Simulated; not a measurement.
**SrVO₃: density, localisation and related maps**

Input

```
crystal:
  lattice:
    - [3.8409, 0.0, 0.0]
    - [0.0, 3.8409, 0.0]
    - [0.0, 0.0, 3.8409]
  atoms:
    - { symbol: Sr, position: [0.5, 0.5, 0.5] }
    - { symbol: V, position: [0.0, 0.0, 0.0], spin: 2.0 }
    - { symbol: O, position: [0.0, 0.0, 0.5] }
    - { symbol: O, position: [0.0, 0.5, 0.0] }
    - { symbol: O, position: [0.5, 0.0, 0.0] }
hamiltonian:
  xc: pbe
  pseudopotentials: { kind: paw }
  dispersion: d3bj
magnetization:
  spin_polarized: true
kpoints:
  mp_grid: { grid: [7, 7, 7] }
scf:
  occupations: { method: fermi_dirac, width: 0.05 }
output:
  forces: true
  stress: true
  write_density: true
  write_potential: true
  elf: true
  volumetric_format: npy
relax:
  f_tol: 0.01
  max_steps: 40
  cell: { stress_tol: 0.05 }
```

Command:

```sh
dft run input.yaml --threads 2 --pin off --max-ram 5632MiB --backend cpu --events-out ev --progress --plain --runs-dir out
```

Below, planes, directions and counts refer to the conventional cell (a = 3.83 Å, b = 3.83 Å, c = 3.83 Å, α = 90.00°, β = 90.00°, γ = 90.00°).

The fields are those of the run's last geometry, not of the input's.

Space group Pm-3m; the program warned that a starting moment wasn't kept; spin-polarised, but the moments vanished.

All numbers below come from an electronic-structure code, Kohn-Sham DFT of a periodic cell, PBE with D3(BJ), built-in PAW.

The density is the valence pseudo-density of a PAW calculation; it isn't the true density close to the nuclei.

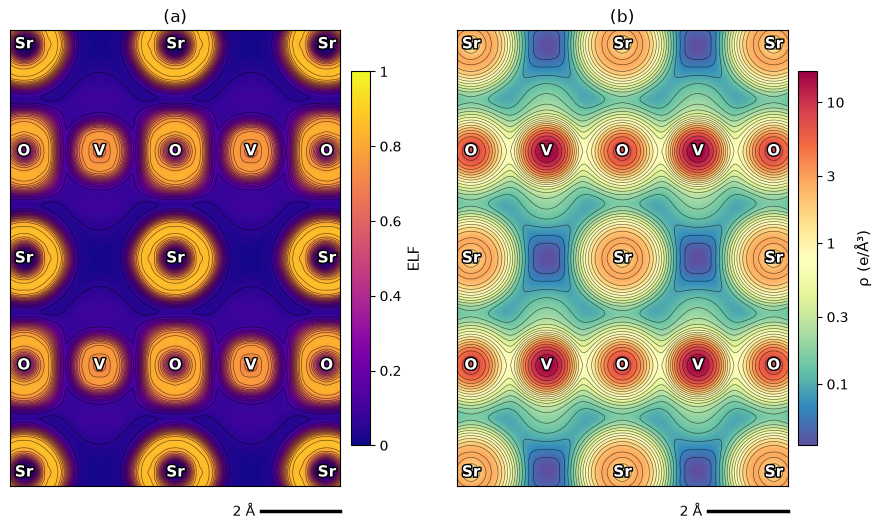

Figure 1. (a) ELF; (b) valence electron density on the (101) plane of the conventional cell.

Q: Read the bonding off the picture.

A: The plane passes through Sr, V and O nuclei.
V–O (1.92 Å): ρ at the midpoint is about 0.75 e/Å³; the ELF peaks at about 0.80 in the valence shell of O, 0.6 Å from its nucleus, and is about 0.20 at the midpoint (no shared electron pair shows on this line).
Sr–O (2.71 Å): ρ is about 0.16 e/Å³ halfway; the ELF is about 0.05 at the midpoint (no localised pair shows between them).
Between the atoms the lowest density in this plane is 0.04 e/Å³.
The features right at Sr and V lie inside the PAW spheres, where the map follows smoothed inner orbitals and isn't to be read closely.

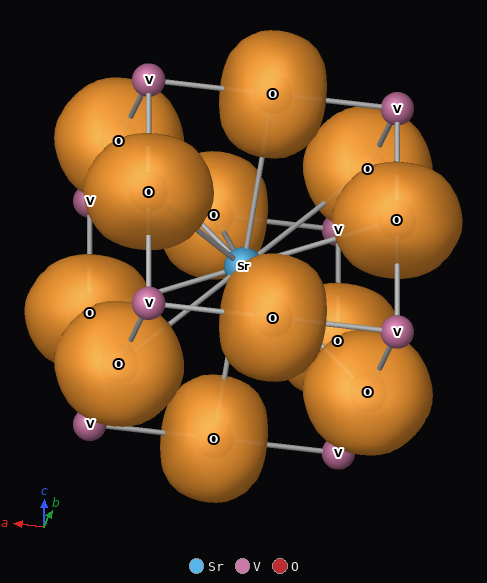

Figure 2. Isosurface of the electron localisation function at 0.6 (orange), seen at an oblique angle. Only the valence region is drawn (cores and ρ < 0.01 e/Å³ removed). Sticks mark near contacts.

Q: Describe the localisation domains.

A: The surface consists of three regions wrapped around O (the valence shell of each), counted in one cell of 5 atoms. Any copies at cell faces, edges or corners count once.

Q: Metal or insulator at this level of theory?

A: It has no gap at the Fermi level in this calculation; for some compounds with open d or f shells that is a failure of the functional, or of the magnetic order tried, and not a property.

Time and hardware: the PBE+D3(BJ) cell relaxation behind this (5 atoms in its input) took 8.5 s on 2 threads of Intel Xeon 6975P-C (Granite Rapids), with a peak memory of 0.42 GiB. The host was shared, and the program was a development build.
